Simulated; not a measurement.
System: Zr₅Al₄.

Input

```
crystal:
  lattice:
    - [8.3136088586, 0.0, 0.0]
    - [-4.1568044293, 7.1997964687, 0.0]
    - [0.0, 0.0, 5.6726414653]
  atoms:
    - { symbol: Zr, position: [0.2927135219, 0.2927135219, 0.75] }
    - { symbol: Zr, position: [0.0, 0.7072864781, 0.75] }
    - { symbol: Zr, position: [0.0, 0.2927135219, 0.25] }
    - { symbol: Zr, position: [0.7072864781, 0.0, 0.75] }
    - { symbol: Zr, position: [0.3333333333, 0.6666666667, 0.5] }
    - { symbol: Zr, position: [0.7072864781, 0.7072864781, 0.25] }
    - { symbol: Zr, position: [0.2927135219, 0.0, 0.25] }
    - { symbol: Zr, position: [0.6666666667, 0.3333333333, 0.5] }
    - { symbol: Zr, position: [0.6666666667, 0.3333333333, 0.0] }
    - { symbol: Zr, position: [0.3333333333, 0.6666666667, 0.0] }
    - { symbol: Al, position: [0.0, 0.6324352064, 0.25] }
    - { symbol: Al, position: [0.3675647936, 0.3675647936, 0.25] }
    - { symbol: Al, position: [0.6324352064, 0.0, 0.25] }
    - { symbol: Al, position: [0.0, 0.0, 0.0] }
    - { symbol: Al, position: [0.3675647936, 0.0, 0.75] }
    - { symbol: Al, position: [0.6324352064, 0.6324352064, 0.75] }
    - { symbol: Al, position: [0.0, 0.0, 0.5] }
    - { symbol: Al, position: [0.0, 0.3675647936, 0.75] }
basis:
  ecutwfc: 420
kpoints:
  mp_grid: { grid: [6, 6, 6] }
  band_path:
    path:
      - [[0.0, 0.0, 0.0], [0.5, 0.0, 0.0], [0.33333333, 0.33333333, 0.0], [0.0, 0.0, 0.0], [0.0, 0.0, 0.5], [0.5, 0.0, 0.5], [0.33333333, 0.33333333, 0.5], [0.0, 0.0, 0.5]]
      - [[0.5, 0.0, 0.5], [0.5, 0.0, 0.0]]
      - [[0.33333333, 0.33333333, 0.5], [0.33333333, 0.33333333, 0.0]]
    npoints: 10
hamiltonian:
  xc: lda
scf:
  occupations: { method: gaussian, width: 0.1 }
  n_extra_bands: 45
output:
  forces: true
  stress: true
  eigenvalues: true
  populations: true
  dos: { projected: true, de: 0.02, nscf_kmesh: { grid: [9, 9, 9] } }
  bader: false
  write_density: true
  write_potential: true
  elf: true
  volumetric_format: npy
```

Run with:

```sh
dft run input.yaml --threads 8 --pin off --max-ram 22528MiB --backend cpu --events-out ev --progress --plain --runs-dir out
```

Below, planes, directions and counts refer to the conventional cell (a = 8.31 Å, b = 8.31 Å, c = 5.67 Å, α = 90.00°, β = 90.00°, γ = 120.00°).

Space group P6₃/mcm; a cell that goes back to a database of computed crystals (as listed there, or changed since), not necessarily the ambient phase.

Theory: DFT LDA, scalar-relativistic, plane waves, PAW.

Predict the valence pseudo-density and electron localisation function between the atoms.

Answer. Zr–Al (2.82 Å): ρ at the midpoint is about 0.22 e/Å³; the ELF peaks at about 0.55 in the valence shell of Al, 1.0 Å from its nucleus, and is about 0.25 at the midpoint; no localised pair shows between them.

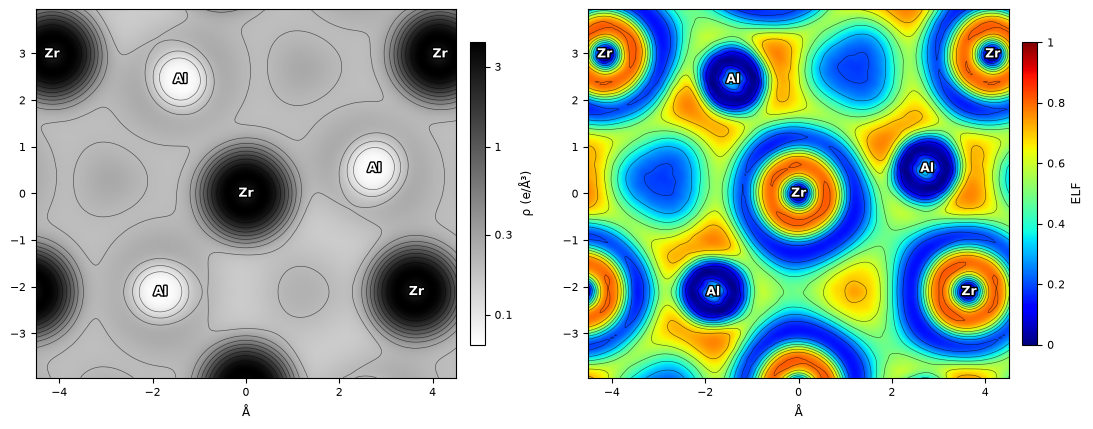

Computed valence pseudo-density and electron localisation function on the (001) plane of the conventional cell, in this order. 

In a PAW calculation such maps are meaningful between the atoms, not at the nuclei.

Run time: the LDA single point behind this (18 atoms in its input) took 99 s (wall time) on 8 threads of AMD EPYC (Zen 3), with a peak memory of 3.2 GiB. The host was shared, and the program was a development build.
